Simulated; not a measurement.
# Li2S: energies, forces and stress near the listed structure

A set of self-consistent runs on Li2S under random distortions, swapped elements, other functionals, to map its energy surface near the listed cell.

Program: an electronic-structure code. Level of theory: DFT PBE, scalar-relativistic, plane waves, PAW. These are calculated values, not measurements.

1 further run of the same task is left out (set aside as unsound or not needed).

## Step 1: The starting structure

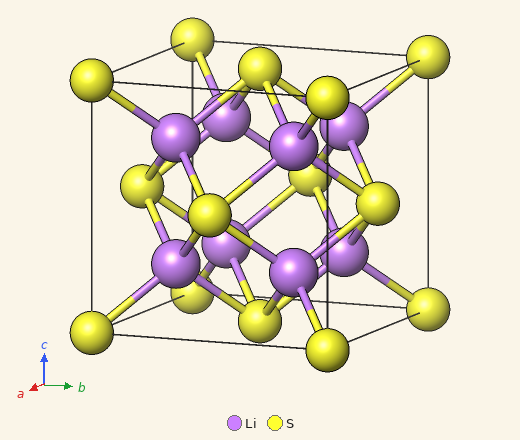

The starting structure, seen slightly off an axis (lithium purple, sulfur yellow). Atoms on the faces are drawn again on the opposite ones. The cell drawn here is the conventional one.

As a file:

```cif
data_structure
_symmetry_space_group_name_H-M 'Fm-3m'
_symmetry_Int_Tables_number 225
_cell_length_a 5.7080
_cell_length_b 5.7080
_cell_length_c 5.7080
_cell_angle_alpha 90.000
_cell_angle_beta 90.000
_cell_angle_gamma 90.000
_cell_volume 185.97
loop_
_atom_site_label
_atom_site_type_symbol
_atom_site_symmetry_multiplicity
_atom_site_Wyckoff_symbol
_atom_site_fract_x
_atom_site_fract_y
_atom_site_fract_z
_atom_site_occupancy
Li1 Li 8 c 0.25000 0.75000 0.75000 1
S1 S 4 a 0.00000 0.00000 0.00000 1
```

The structure comes from the Crystallography Open Database.

## Step 2: One element swapped, cell strained: Li → Rb, first probe

The change: Rb takes all sites of Li, and lengths are scaled by 1.306 as a first guess of the size; strain xx, yy, zz, yz, xz, xy = +4.4, +4.4, +4.4, +0.0, +0.0, +0.0 %.

input.yaml reads:

```yaml
crystal:
  lattice:
    - [0.0, 3.8901852252, 3.8901852252]
    - [3.8901852252, 0.0, 3.8901852252]
    - [3.8901852252, 3.8901852252, 0.0]
  atoms:
    - { symbol: Rb, position: [0.25, 0.25, 0.25] }
    - { symbol: Rb, position: [0.75, 0.75, 0.75] }
    - { symbol: S, position: [0.0, 0.0, 0.0] }
basis:
  ecutwfc: 420
kpoints:
  mp_grid: { grid: [4, 4, 4] }
hamiltonian:
  xc: pbe
scf:
  occupations: { method: gaussian, width: 0.1 }
output:
  forces: true
  stress: true
  eigenvalues: true
```

Started as:

```bash
> dft run input.yaml --threads 1 --pin off --max-ram 1331MiB --backend cpu --events-out ev --progress --plain --runs-dir out
```

Standard output, shortened:

```text
Warning: RAYON_NUM_THREADS=1 ignored (pool sized by the plan → 1); use --threads N
[...]
Pseudopotentials: kind: paw
Pseudopotential: Rb, paw, valence charge 9, recommended cutoff 420 eV (normal), Rb.paw
Pseudopotential: S, paw, valence charge 6, recommended cutoff 420 eV (normal), S.paw
Functional definition: PBE
[...]
Crystal: 3 atoms, lattice volume = 117.745 Å³
Basis set: ecut = 420 eV, 2277 PW (Γ), exchange–correlation on 80×80×80 points (8 copies of the dense FFT grid, shifted against one another)
Bands: 16, of which v1, the nominal top of the filled ones, is band 12 counted from 1 (11 counted from 0)
Symmetry: 48 space group operations
Space group: Fm-3m (ITA 225), of the structure as read, at distance tolerance 4.9e-5 Å
k-points: 8 of 64
[...]
SCF iter   1: F=—  HF=-7439.805591 eV  |F-HF|=—  |Δ(HF+E_count)|=         —  Δρ=2.15e-4  dr2=6.99e-5  ethr=1.77e-3  ⟨swp⟩=8.2  Hψ=764  notcnv=0
[...]
SCF iter   6: F=-7439.806371 eV  HF=-7439.806371 eV  |F-HF|=3.36e-9  |Δ(HF+E_count)|=   1.23e-7  Δρ=1.05e-6  dr2=9.45e-10  ethr=2.01e-10  ⟨swp⟩=4.0  Hψ=609  notcnv=0
[...]
SCF converged after 6 iterations
Free energy (F): -7439.806371 eV
[...]
E sigma→0 (E₀):  -7439.806371 eV
Fermi energy:    4.182140 eV
[...]
--- Forces (eV/Å), atoms counted from 1 ---
  atom   1  Rb    -0.00000000    -0.00000000    -0.00000000
  atom   2  Rb    -0.00000000     0.00000000    -0.00000000
  atom   3  S     -0.00000000     0.00000000     0.00000000
[...]
--- Stress (GPa, compression-positive) ---
        0.331322       0.000000       0.000000
       -0.000000       0.331322      -0.000000
        0.000000      -0.000000       0.331322
  P = ⅓ Tr σ = 0.3313 GPa (3.313 kbar)
--- Band table (eV; the first three rows and the last of 8) ---
  k-point 0: bands = ["-23.0928", "-22.9812", "-7.3499", "-7.3499", "-7.3499", "-6.9791", "-6.9791", "-6.9791", "-6.4757", "2.8075", "2.8075", "2.8075", "5.1799", "7.8751", "7.8751", "9.8019"]
[...]
```

It took 2.8 s on 1 thread of an x86-64 CPU, shared host; peak memory 0.35 GiB.

## Step 3: Substitution of an element, cell strained: Li → Rb

input.yaml, as its differences from that of step 2:

```diff
@@ -12,3 +12,3 @@
 kpoints:
-  mp_grid: { grid: [4, 4, 4] }
+  mp_grid: { grid: [6, 6, 6] }
 hamiltonian:
@@ -16,3 +16,3 @@
 scf:
-  occupations: { method: gaussian, width: 0.1 }
+  occupations: { method: gaussian, width: 0.02 }
 output:
```

Started as:

```bash
> dft run input.yaml --threads 1 --pin off --max-ram 1331MiB --backend cpu --events-out ev --progress --plain --runs-dir out
```

Standard output, shortened:

```text
Warning: RAYON_NUM_THREADS=1 ignored (pool sized by the plan → 1); use --threads N
[...]
[... 4 set-up lines as earlier in the session ...]
[...]
Crystal: 3 atoms, lattice volume = 117.745 Å³
Basis set: ecut = 420 eV, 2277 PW (Γ), exchange–correlation on 80×80×80 points (8 copies of the dense FFT grid, shifted against one another)
Bands: 16, of which v1, the nominal top of the filled ones, is band 12 counted from 1 (11 counted from 0)
[... 2 set-up lines as earlier in the session ...]
k-points: 16 of 216
[...]
SCF iter   1: F=—  HF=-7439.805719 eV  |F-HF|=—  |Δ(HF+E_count)|=         —  Δρ=2.14e-4  dr2=6.48e-5  ethr=1.77e-3  ⟨swp⟩=8.7  Hψ=1593  notcnv=0
[...]
SCF iter   6: F=-7439.806584 eV  HF=-7439.806584 eV  |F-HF|=3.48e-9  |Δ(HF+E_count)|=   2.03e-7  Δρ=8.52e-7  dr2=9.88e-10  ethr=2.47e-10  ⟨swp⟩=3.9  Hψ=1231  notcnv=0
[...]
SCF converged after 6 iterations
Free energy (F): -7439.806584 eV
[...]
E sigma→0 (E₀):  -7439.806584 eV
Fermi energy:    4.176931 eV
[...]
--- Forces (eV/Å), atoms counted from 1 ---
  atom   1  Rb    -0.00000000     0.00000000    -0.00000000
  atom   2  Rb     0.00000000    -0.00000000    -0.00000000
  atom   3  S     -0.00000000     0.00000000    -0.00000000
[...]
--- Stress (GPa, compression-positive) ---
        0.331628      -0.000000      -0.000000
       -0.000000       0.331628      -0.000000
       -0.000000       0.000000       0.331628
  P = ⅓ Tr σ = 0.3316 GPa (3.316 kbar)
--- Band table (eV; the first three rows and the last of 16) ---
  k-point 0: bands = ["-23.0928", "-22.9812", "-7.3498", "-7.3498", "-7.3498", "-6.9791", "-6.9791", "-6.9791", "-6.4762", "2.8071", "2.8071", "2.8071", "5.1796", "7.8750", "7.8750", "9.8017"]
[...]
```

It took 3.3 s on 1 thread of an x86-64 CPU, shared host; peak memory 0.37 GiB.

## Step 4: A random distortion, cell strained

What differs from the listed cell: strain xx, yy, zz, yz, xz, xy = -2.8, -2.5, -1.9, +0.1, +0.3, -0.1 %; atoms moved by 0.03 Å root mean square, at most 0.03 Å.

input.yaml reads:

```yaml
crystal:
  lattice:
    - [0.00747748, 2.7875018, 2.8047685]
    - [2.7842197, 0.00248298, 2.809763]
    - [2.77320326, 2.78147986, 0.01349942]
  atoms:
    - { symbol: Li, position: [0.2529940434, 0.2580781359, 0.2456920112] }
    - { symbol: Li, position: [0.7523686055, 0.7400070077, 0.7553468816] }
    - { symbol: S, position: [-0.0053626489, 0.0019148563, -0.0010423966] }
basis:
  ecutwfc: 420
kpoints:
  mp_grid: { grid: [8, 8, 8] }
hamiltonian:
  xc: pbe
scf:
  occupations: { method: gaussian, width: 0.02 }
output:
  forces: true
  stress: true
  eigenvalues: true
  populations: true
```

Started as:

```bash
> dft run input.yaml --threads 1 --pin off --max-ram 1331MiB --backend cpu --events-out ev --progress --plain --runs-dir out
```

Standard output, shortened:

```text
Warning: RAYON_NUM_THREADS=1 ignored (pool sized by the plan → 1); use --threads N
[...]
[... 1 set-up line as earlier in the session ...]
Pseudopotential: Li, paw, valence charge 3, recommended cutoff 420 eV (normal), Li.paw
[... 2 set-up lines as earlier in the session ...]
[...]
Crystal: 3 atoms, lattice volume = 43.259 Å³
Basis set: ecut = 420 eV, 869 PW (Γ), exchange–correlation on 54×54×54 points (8 copies of the dense FFT grid, shifted against one another)
Bands: 10, of which v1, the nominal top of the filled ones, is band 6 counted from 1 (5 counted from 0)
Symmetry: 1 space group operations
Space group: P1 (ITA 1), of the structure as read, at distance tolerance 3.5e-5 Å
k-points: 260 of 512 (time reversal used)
[...]
SCF iter   1: F=—  HF=-1315.469028 eV  |F-HF|=—  |Δ(HF+E_count)|=         —  Δρ=3.18e-4  dr2=3.60e-5  ethr=1.77e-3  ⟨swp⟩=5.1  Hψ=16491  notcnv=0
[...]
SCF converged after 7 iterations
Free energy (F): -1315.468599 eV
[...]
E sigma→0 (E₀):  -1315.468599 eV
Fermi energy:    4.515123 eV
[...]
--- Forces (eV/Å), atoms counted from 1 ---
  atom   1  Li    -0.04138636    -0.01801285    -0.13790303
  atom   2  Li     0.06798574    -0.10479584     0.07696119
  atom   3  S     -0.02659970     0.12281074     0.06094270
[...]
--- Stress (GPa, compression-positive) ---
        3.627812      -0.305522      -0.116796
       -0.305522       3.412104      -0.262942
       -0.116796      -0.262942       3.019656
  P = ⅓ Tr σ = 3.3532 GPa (33.532 kbar)
--- Band table (eV; the first three rows and the last of 260) ---
  k-point 0: bands = ["-41.2153", "-41.1595", "-8.3817", "2.7618", "2.8301", "2.8836", "7.4407", "9.0260", "9.0652", "9.1279"]
[...]
--- Löwdin populations: 3 sites ---
  site symbol       q [e]
     0     Li      2.3514
     1     Li      2.3514
     2      S      7.1519
  spilling = 0.012112 (of n_electrons = 12.000000)
```

Run time: 28 s. Hardware: 1 thread of an x86-64 CPU, shared host; peak memory 0.44 GiB.

By site:

| atom | Löwdin electrons |
| --- | --- |
| Li1 | 2.35 |
| Li2 | 2.35 |
| S3 | 7.15 |

## Step 5: Variant: occupations.method tetrahedron, width left out

input.yaml, as its differences from that of step 4:

```diff
@@ -16,7 +16,6 @@
 scf:
-  occupations: { method: gaussian, width: 0.02 }
+  occupations: { method: tetrahedron }
 output:
   forces: true
+  eigenvalues: true
   stress: true
-  eigenvalues: true
-  populations: true
```

Started as:

```bash
> dft run input.yaml --threads 1 --pin off --max-ram 1331MiB --backend cpu --events-out ev --progress --plain --runs-dir out
```

Standard output:

```text
Warning: output.forces, output.stress, relax.cell or npt_langevin: where a Kohn–Sham band that disperses or a degenerate level is filled in part under the method tetrahedron, the forces or the stress that this run publishes need not agree with its energy (scf.occupations.method in the input reference, under Limitations); prefer a smearing scheme for the forces or the stress
Warning: RAYON_NUM_THREADS=1 ignored (pool sized by the plan → 1); use --threads N
Engine: dft, x86_64-unknown-linux-gnu
[... 4 set-up lines as earlier in the session ...]
  parameter kappa = 0.804
  parameter beta = 0.06672455060314922
  exchange = pbe_x(kappa = kappa, mu = beta*pi^2/3)
  correlation = pbe_c(beta = beta)
Crystal: 3 atoms, lattice volume = 43.259 Å³
Basis set: ecut = 420 eV, 869 PW (Γ), exchange–correlation on 54×54×54 points (8 copies of the dense FFT grid, shifted against one another)
Bands: 10, of which v1, the nominal top of the filled ones, is band 6 counted from 1 (5 counted from 0)
[... 2 set-up lines as earlier in the session ...]
k-points: 260 of 512 (time reversal used)
Non-local potential: Li, projectors of the file, l = 0: 3, l = 1: 2, l = 2: 1
Non-local potential: S, projectors of the file, l = 0: 2, l = 1: 2, l = 2: 2
PAW form: soft (Blöchl's): semilocal exchange-correlation on the pseudo side does not see the compensation charge
PAW one-centre angular grid: Li, 110 points (default); XC on 64 Gauss nodes
PAW one-centre angular grid: S, 110 points (default); XC on 64 Gauss nodes
Initial density: superposition of atomic densities (neutral atoms: chi_scale 0, normalization atom), corrected by the library's trained network
Initial wavefunctions: pseudopotential atomic-orbital guess
Functional: x = pbe(κ = 0.804, μ = 0.2195149727645171), c = pbe(β = 0.06672455060314922)
SCF iter   1: F=—  HF=-1315.469026 eV  |F-HF|=—  |Δ(HF+E_count)|=         —  Δρ=3.18e-4  dr2=3.58e-5  ethr=1.77e-3  ⟨swp⟩=5.1  Hψ=16474  notcnv=0
preconditioner: auto → none  [insulator: Δε(μ)=3.261 eV  Ē_g=11.222 eV  n_scr=8 (ndim 8)  ℏωp=16.0 eV  f_vac=0.000  ε∞_Penn≈3.0]
SCF iter   2: F=—  HF=-1315.468591 eV  |F-HF|=—  |Δ(HF+E_count)|=   4.34e-4  Δρ=3.57e-4  dr2=8.76e-5  ethr=2.98e-7  ⟨swp⟩=3.7  Hψ=9075  notcnv=0
SCF iter   3: F=—  HF=-1315.468580 eV  |F-HF|=—  |Δ(HF+E_count)|=   1.11e-5  Δρ=1.78e-4  dr2=1.95e-5  ethr=2.98e-7  ⟨swp⟩=2.0  Hψ=4412  notcnv=0
SCF iter   4: F=—  HF=-1315.468600 eV  |F-HF|=—  |Δ(HF+E_count)|=   1.93e-5  Δρ=6.71e-5  dr2=3.05e-6  ethr=1.63e-7  ⟨swp⟩=2.1  Hψ=4709  notcnv=0
SCF iter   5: F=—  HF=-1315.468599 eV  |F-HF|=—  |Δ(HF+E_count)|=   7.24e-7  Δρ=3.10e-5  dr2=6.61e-7  ethr=2.54e-8  ⟨swp⟩=2.9  Hψ=4554  notcnv=0
SCF iter   6: F=—  HF=-1315.468599 eV  |F-HF|=—  |Δ(HF+E_count)|=   1.84e-7  Δρ=1.30e-5  dr2=1.16e-7  ethr=5.51e-9  ⟨swp⟩=2.8  Hψ=4569  notcnv=0
SCF iter   7: F=-1315.468599 eV  HF=-1315.468599 eV  |F-HF|=2.03e-8  |Δ(HF+E_count)|=   2.98e-8  Δρ=6.38e-6  dr2=2.75e-8  ethr=8.33e-10  ⟨swp⟩=4.0  Hψ=6875  notcnv=0
SCF 1 converged in 7 iterations: F = -1315.468599 eV  dr2 = 2.75e-8
SCF converged after 7 iterations
Stability not checked: this state was not tested for a lower state beside it, because cold or Methfessel-Paxton smearing, or corrected tetrahedra, fill the levels in a way that the test cannot read (fill_not_monotonic; see scf.lower_state_search)
Free energy (F): -1315.468599 eV
Harris-Foulkes:  -1315.468599 eV  (|F-HF|=2.03e-8)
Internal energy: -1315.468599 eV  (E = F + TS)
E sigma→0 (E₀):  -1315.468599 eV
Fermi energy:    2.883636 eV
--- Per-component energies (eV) ---
  E_band       = -172.474856
  E_kinetic    = 154.226881
  E_local      = -357.074275  (includes V_loc(G=0)·N_el)
  E_nonlocal   = -37.899999
  E_hartree    = 108.413705
  E_xc         = -120.796975
  E_vxc        = -118.025313  (∫ρ·V_xc dr)
  E_paw        = -642.564978  (= ΣΔE_a)
  E_vpaw       = -30.527894  (= ΣTr[D̂ρ^β])
  E_aug_tail   = 0.000027  (compensation charges beyond the density's cutoff)
  E_ewald      = -419.772985
  E_smearing   = -0.000000  (= −TS)
  E_closure    = 0.000000  (closes the sum)
  Σ components = -1315.468599   (vs F -1315.468599, Δ=0.00e0)
--- Forces (eV/Å), atoms counted from 1 ---
  atom   1  Li    -0.04138636    -0.01801281    -0.13790305
  atom   2  Li     0.06798576    -0.10479587     0.07696123
  atom   3  S     -0.02659971     0.12281068     0.06094266
  max |Σ_I F_I| component: 2.00e-6 eV/Å
--- Stress (GPa, compression-positive) ---
        3.627812      -0.305522      -0.116796
       -0.305522       3.412104      -0.262943
       -0.116796      -0.262943       3.019657
  P = ⅓ Tr σ = 3.3532 GPa (33.532 kbar)
--- Band table (eV; the first three rows and the last of 260) ---
  k-point 0: bands = ["-41.2153", "-41.1595", "-8.3817", "2.7618", "2.8301", "2.8836", "7.4407", "9.0260", "9.0652", "9.1279"]
  k-point 1: bands = ["-41.2130", "-41.1615", "-8.3174", "2.2165", "2.6774", "2.7374", "7.8669", "9.2764", "9.2962", "9.5424"]
  k-point 2: bands = ["-41.2065", "-41.1671", "-8.1510", "1.0317", "2.4670", "2.5254", "8.5032", "9.5548", "9.6670", "10.4885"]
  k-point 259: bands = ["-41.1881", "-41.1844", "-7.8951", "-0.2704", "2.2327", "2.3144", "9.2230", "9.3625", "9.4811", "11.5505"]
```

It took 20 s on 1 thread of an x86-64 CPU, shared host; peak memory 0.44 GiB.

| run | ending | energy change | pressure (GPa) | gap (eV) | force (eV/Å) | cycles | time |
| --- | --- | --- | --- | --- | --- | --- | --- |
| step 4 | converged | 0 | 3.4 | 3.26 | 0.15 | 7 | 28 s |
| variant | converged | 0.0 meV/atom (σ→0) | 3.4 | 3.26 | 0.15 | 7 | 20 s |

The changed input (smearing) leaves the energy the same to the digits printed.

## Step 6: Forces of step 4

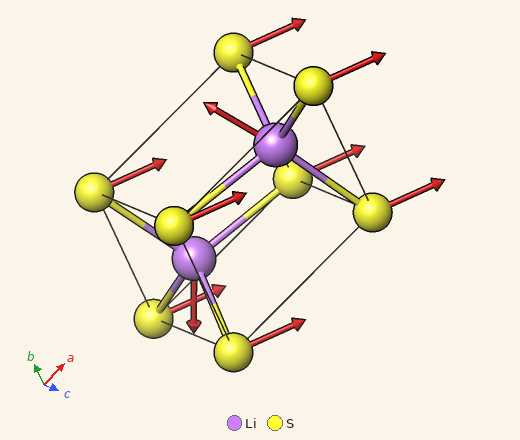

The distorted cell with the forces as red arrows; the longest stands for 0.15 eV/Å.

(Part 1 of 2 ends here.)
